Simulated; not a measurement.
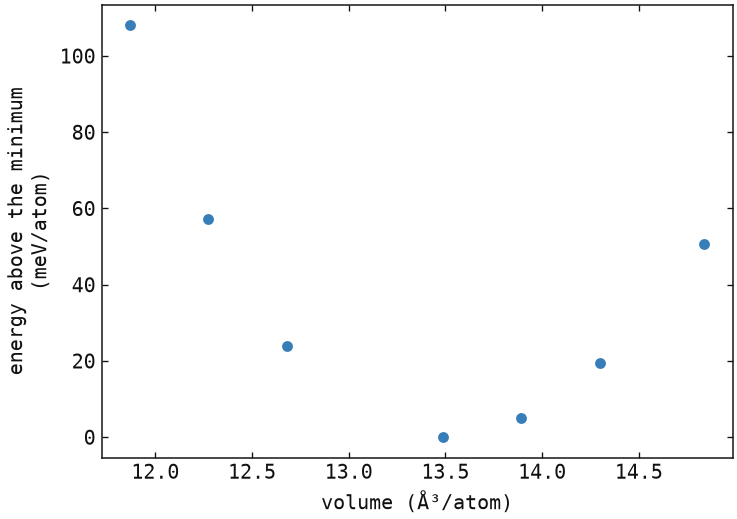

The plot gives the computed energy above the minimum against volume for Al₃Ni₂, space group P-3m1 (No. 164).

Starting cell:
```cif
data_structure
_symmetry_space_group_name_H-M 'P 1'
_symmetry_Int_Tables_number 1
_cell_length_a 4.0031
_cell_length_b 4.0031
_cell_length_c 4.8595
_cell_angle_alpha 90.000
_cell_angle_beta 90.000
_cell_angle_gamma 120.000
_cell_volume 67.44
loop_
_atom_site_label
_atom_site_type_symbol
_atom_site_fract_x
_atom_site_fract_y
_atom_site_fract_z
_atom_site_occupancy
Al1 Al 0.00000 0.00000 0.00000 1
Al2 Al 0.33333 0.66667 0.64778 1
Al3 Al 0.66667 0.33333 0.35222 1
Ni1 Ni 0.33333 0.66667 0.14557 1
Ni2 Ni 0.66667 0.33333 0.85443 1
```

Calculation: third-order Birch-Murnaghan fit to density functional energies at scaled volumes of the given relaxed cell, shape and atoms relaxed at each volume; energies count from the fitted minimum; plane waves with PAW datasets, Γ-centred k mesh. Level: PBEsol, no spin polarisation.

wave cutoff 420 eV; k mesh 12×12×8; occupations Gaussian; smearing width 0.1 eV.

The point at volume 13.083 Å³/atom is left out of the plot. What does the calculation give there?

```csv
volume (Å³/atom),energy above the minimum (meV/atom)
13.083,5.7
```

Note: no spin polarisation, a magnetic state may lie lower.

Wall time of the runs with 5 atoms in the input, where recorded: PBEsol cell relaxation, 57 s; PBEsol fixed-volume relaxation (7 runs), 50 to 70 s each. They ran on one thread of Arm Neoverse V2. The times give a sense of scale, and aren't a controlled comparison. The hosts were shared with other jobs. The program was a development build.
